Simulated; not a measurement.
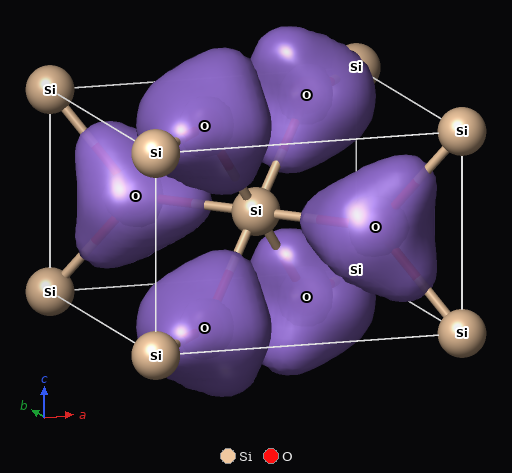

Figure 1: SiO$_{2}$. Isosurface of the electron localisation function at 0.7 (purple), seen slightly off an axis. Only the valence region is drawn (cores and ρ < 0.01 e/Å³ removed). Sticks mark near contacts.

Space group Pnnm; a cell that goes back to a database of computed crystals (as listed there, or changed since), not necessarily the ambient phase; not relaxed (largest force 0.7 eV/Å); computed pressure about −3 GPa in this cell.

Theory: DFT r2SCAN, scalar-relativistic, plane waves, PAW.

The calculation's input:

```
crystal:
  lattice:
    - [4.1854060762, 0.0, 0.0]
    - [0.0, 4.1854060762, 0.0]
    - [0.0, 0.0, 2.6687449733]
  atoms:
    - { symbol: Si, position: [0.5, 0.5, 0.5] }
    - { symbol: Si, position: [0.0, 0.0, 0.0] }
    - { symbol: O, position: [0.7234507165, 0.6643196863, 0.0] }
    - { symbol: O, position: [0.2234507165, 0.8356803137, 0.5] }
    - { symbol: O, position: [0.2765492835, 0.3356803137, 0.0] }
    - { symbol: O, position: [0.7765492835, 0.1643196863, 0.5] }
basis:
  ecutwfc: 500
kpoints:
  mp_grid: { grid: [6, 6, 8] }
hamiltonian:
  xc: r2scan
scf:
  occupations: { method: gaussian, width: 0.05 }
output:
  forces: true
  stress: true
  eigenvalues: true
  write_density: true
  write_potential: true
  elf: true
  volumetric_format: npy
```

Launched as:

```sh
dft run input.yaml --threads 2 --pin off --max-ram 5120MiB --backend cpu --events-out ev --progress --plain --runs-dir out
```

Below, planes, directions and counts refer to the conventional cell (a = 4.19 Å, b = 4.19 Å, c = 2.67 Å, α = 90.00°, β = 90.00°, γ = 90.00°).

### Where are the electrons localised?

The ELF exceeds this value in four regions on O in which the atom's valence shell and bonds are merged, counted in one cell of 6 atoms. Regions shared between cells count once.

Values along some short contacts:
Si–O (1.77 Å): the ELF peaks at about 0.85 between the atoms. Si–O (1.82 Å): the ELF peaks at about 0.85 between the atoms.

Timing: the r2SCAN single point behind this (6 atoms in its input) needed 6.9 s of wall time on 2 threads of Intel Xeon Platinum 8259CL (Skylake/Cascade Lake), with a peak memory of 0.52 GiB. The host was shared, so the time is rough. The program was a development build.
